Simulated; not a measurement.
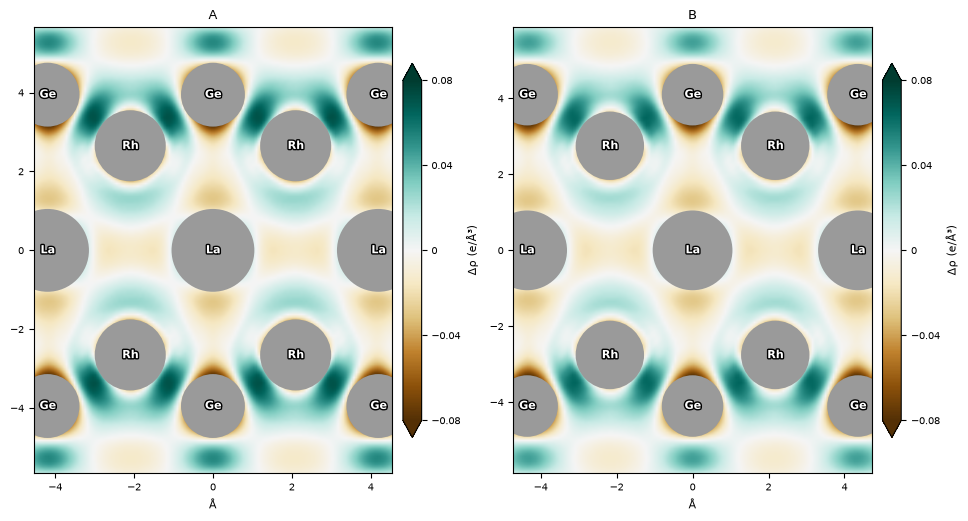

LaGe2Rh2: deformation density on the (100) plane of the conventional cell at two volumes, with the same fractional coordinates and one colour scale. Grey discs cover the cores.

Space group I4/mmm. The cell comes from a database of computed structures, not from a measurement.

These are results of DFT PBE, scalar-relativistic, plane waves, PAW, not measurements.

### Which panel is the larger cell, by how much, and what changes?

B is the larger cell: B has 112 % of the volume of A. From A to B, Ge–Rh goes from 2.46 to 2.56 Å, and Δρ at its midpoint from +0.07 to +0.06 e/Å³. From A to B, Ge–Ge goes from 2.71 to 2.82 Å, and Δρ at its midpoint from +0.053 to +0.045 e/Å³. The pressure is 2 GPa in A and −10 GPa in B. The rearranged charge is 0.21 e an atom in A and 0.21 e in B. The scaled cell isn't relaxed: forces reach 0.6 eV/Å.

Cost: of two timed runs behind this (inputs of 5 atoms), the shorter needed 54 s of wall time and the longer 59 s, on 2 threads of Arm Neoverse N1. The hosts were shared, so the times are rough. The program was a development build.
